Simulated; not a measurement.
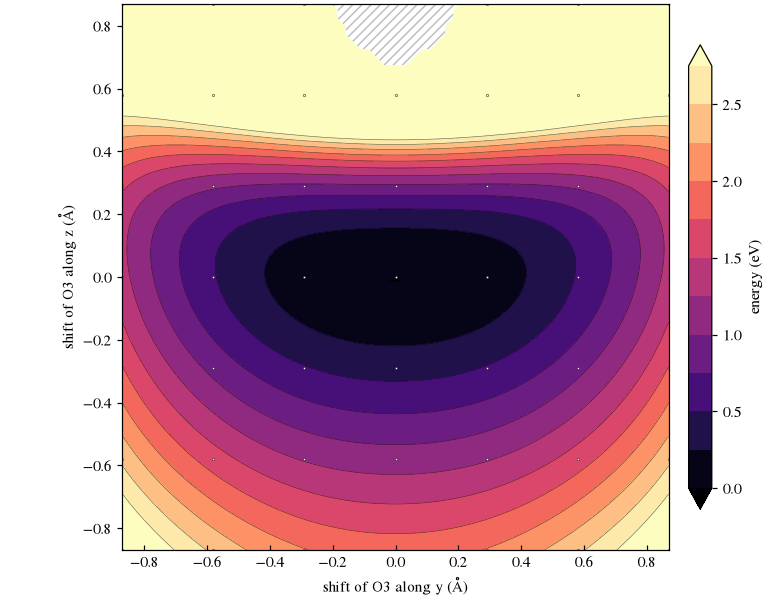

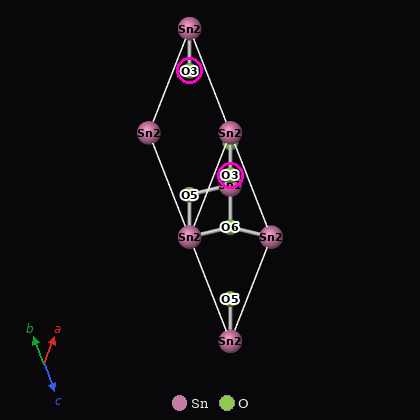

Energy landscape of SnO2 (I4_1/amd, No. 141; 6 atoms in the cell). One atom moved over a plane, all else fixed (x along [1 0 0], y along [0 1 0], z along [0 0 1] of the conventional cell). First axis: shift of O3 along y. Second axis: shift of O3 along z. Nothing is relaxed (all other atoms fixed). The scan uses a 7 × 7 grid; 27 points were computed and 21 follow by symmetry. At 1 point there is no value (left out of the scan, as a rule where atoms come close). Points are written as (first, second). Energies: eV per cell, counted from the lowest grid point. The band gap closes in part of the range. Theory: DFT PBEsol, scalar-relativistic, plane waves, PAW. Settings: cutoff 420 eV, k-mesh 10×10×10, gaussian smearing 0.05 eV, no spin polarisation.

The picture shows filled contours, dots at the grid points, one colour for all values above the top of the scale, hatched blanks where no value was computed. Between grid points the surface is interpolated. The second picture is the structure at the lowest point

**Describe this landscape.**

The lowest grid point is at (0.00 Å, 0.00 Å). No other kind of well shows on this grid. The highest grid point, (−0.29 Å, 0.87 Å), lies 22.5 eV above the lowest. Fitted over the points near the minimum, the curvatures are about 2.5 and 14 eV/Å² along the soft and the stiff direction.

The values on the grid:

```tsv
shift of O3 along z ↓, shift of O3 along y →	−0.87	−0.58	−0.29	0.00	0.29	0.58	0.87
0.87	9.2	15.3	22.5	–	22.5	15.3	9.2
0.58	3.4	4.4	5.8	6.5	5.8	4.4	3.4
0.29	1.5	1.1	0.9	1.0	0.9	1.1	1.5
0.00	1.3	0.5	0.1	0.0	0.1	0.5	1.3
−0.29	1.8	0.9	0.5	0.4	0.5	0.9	1.8
−0.58	2.4	1.6	1.2	1.1	1.2	1.6	2.4
−0.87	3.3	2.5	2.0	1.9	2.0	2.5	3.3
```

Each point was launched as `dft run input.yaml --threads 2 --pin off --max-ram 4096MiB --backend cpu --events-out ev --progress --plain --runs-dir out`. The whole map (27 points run) took 37 min on 2 threads of Arm Neoverse N1 (shared host).

PAW datasets: the set soft_1.
